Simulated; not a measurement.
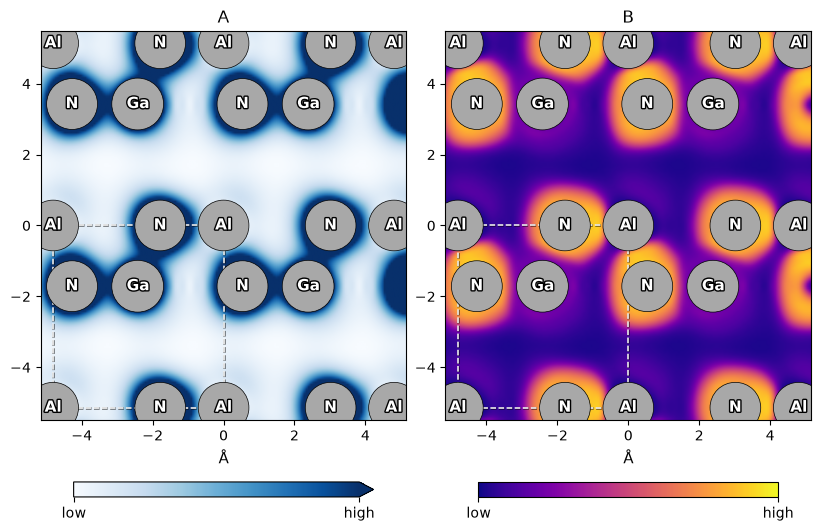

AlGaN$_{2}$: 2 fields on the (110) plane of the conventional cell, with unlabelled colour scales. Grey discs cover the atomic cores.

Space group P3m1; a cell that goes back to a database of computed crystals (as listed there, or changed since), not necessarily the ambient phase; started from the database structure prototype, which need not be the ambient phase; changed on purpose from its base cell (hydrostatic strain -5.6%); computed pressure about 56 GPa in this cell.

Method: DFT, PBE, plane waves, PAW.

Question: The panels show electron localisation function and valence pseudo-density in some order. Assign them.

Answer: Panel A: valence pseudo-density. Panel B: electron localisation function. From the grid: Al–N (1.79 Å): ρ is about 0.83 e/Å³ halfway; the ELF peaks at about 0.90 between the atoms (a polar covalent bond). Ga–N (1.83 Å): ρ is about 0.93 e/Å³ halfway; the ELF peaks at about 0.85 in the valence shell of N, 0.6 Å from its nucleus, and is about 0.50 at the midpoint.

Run time: the PBE single point behind this (4 atoms in its input) took 4.1 s of wall time on 4 threads of Arm Neoverse N1, with a peak memory of 0.39 GiB. The host was shared with other jobs. The program was a development build.
